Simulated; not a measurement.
The input:

```
crystal:
  lattice:
    - [3.4439437333, 0.0, 0.0]
    - [-1.7219718666, 2.9825427622, 0.0]
    - [0.0, 0.0, 32.8469168346]
  atoms:
    - { symbol: Cl, position: [0.3333333333, 0.6666666667, 0.4476595158] }
    - { symbol: Zr, position: [0.6666666667, 0.3333333333, 0.5] }
    - { symbol: Cl, position: [0.3333333333, 0.6666666667, 0.5523404842] }
  periodic: [true, true, false]
basis:
  ecutwfc: 420
kpoints:
  mp_grid: { grid: [9, 9, 1] }
  band_path:
    path:
      - [0, 0, 0]
      - [0.5, 0, 0]
      - [0.333333333333, 0.333333333333, 0]
      - [0, 0, 0]
    npoints: 8
hamiltonian:
  xc: pbe
  dispersion: d3bj
scf:
  occupations: { method: gaussian, width: 0.02 }
output:
  forces: true
  stress: true
  eigenvalues: true
relax:
  adjacent_minimum: "off"
  f_tol: 0.01
  max_steps: 40
```

What does the potential across the slab give for the band edges against vacuum?

From the vacuum level at the right face the ionisation potential is 4.05 eV and the electron affinity 2.95 eV; the left face gives the same. The slab's gap, their difference before rounding, is 1.10 eV. The two vacuum levels agree, so the slab has no net dipole along its normal. The outermost atoms are 3.4 Å apart, which leaves 29.5 Å of vacuum in a cell 32.8 Å high.

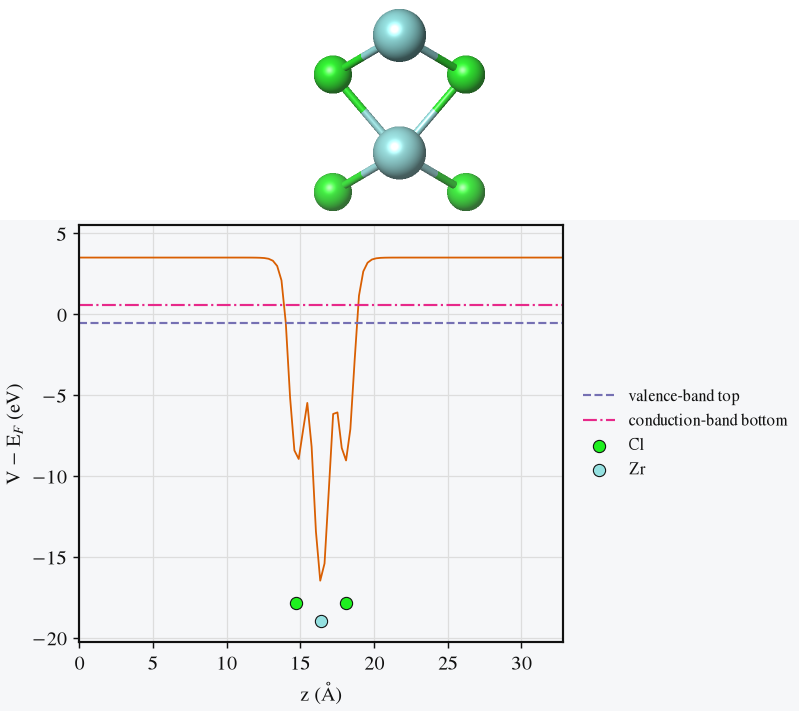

Plane-averaged electrostatic potential energy of an electron across the slab; circles at the bottom mark the heights of the atoms (positions after relaxation). The structure is drawn too.

Time and hardware: the PBE+D3(BJ) relaxation behind this (3 atoms in its input) took 32 s (wall time) on one thread (processor not recorded). The program was a development build.
